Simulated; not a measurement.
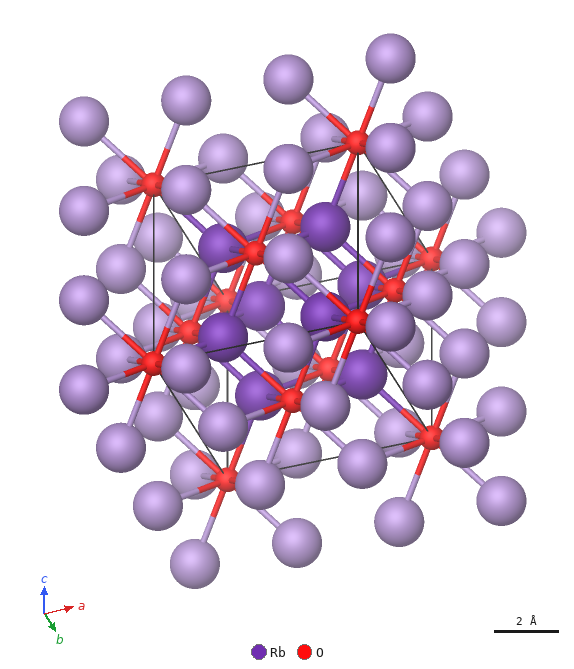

The structure above is drawn in ball-and-stick style and viewed from a general direction. The conventional unit cell is drawn as a box. The first bonded neighbours in the surrounding cells are also shown, in fainter colours.

Rb₂O, space group Fm-3m (No. 225), a = 6.87 Å, b = 6.87 Å, c = 6.87 Å, α = 90.00°, β = 90.00°, γ = 90.00°.

The calculation used an electronic-structure code, DFT PBE, scalar-relativistic, plane waves, PAW, with a cutoff energy of 420 eV, k-points about 0.20 Å⁻¹ apart, Gaussian smearing of 0.02 eV, no spin polarisation.

Does it come out as a metal, or with a gap?

Answer. A semiconductor at this level, with a gap of 1.32 eV on the k-mesh (the true edges may lie between mesh points, so the gap can be somewhat smaller).

Starting structure: a structure listed in the Materials Project, with elements exchanged, so it need not be a known form of the compound. The structure drawn was relaxed with DFT PBE, scalar-relativistic, plane waves, PAW.

The PBE cell relaxation behind this (3 atoms in its input) took 11 s of wall time on one thread of Arm Neoverse N1. Launch command: `dft run input.yaml --threads 1 --pin off --max-ram 1331MiB --backend cpu --events-out ev --progress --plain --runs-dir out`. The host was shared with other jobs. The program was a development build.
